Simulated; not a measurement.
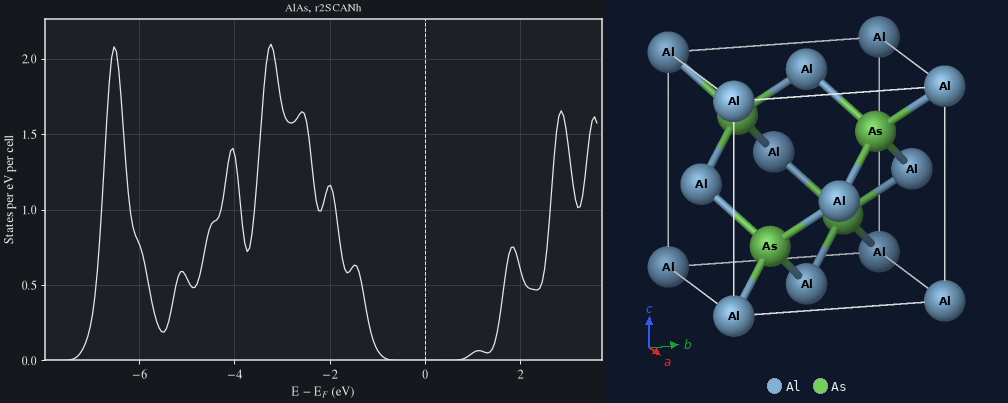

Write a caption that states what the plot shows.

Density of states of AlAs, space group F-43m, 2 atoms in the cell, beside the structure. Level of theory: DFT, r2SCANh, plane waves, PAW, no spin polarisation, 6×6×6 k mesh, 500 eV cutoff. Energies are counted from the Fermi level, put mid-gap where there is a gap. The curve is built from the levels of the k mesh with Gaussians 0.4 eV wide, which also blur the band edges.

There is a gap; over the k points computed it is 2.26 eV (indirect; the smallest direct gap is 3.11 eV). The upper group of valence states starts about 5.9 eV under the valence-band top (which lies at −1.1 eV on this axis), with a gap beneath it; it holds about 6 electrons a cell.

The r2SCANh single point behind this (2 atoms in its input) took 65 s of wall time on 2 threads (processor not recorded). The program was a development build.
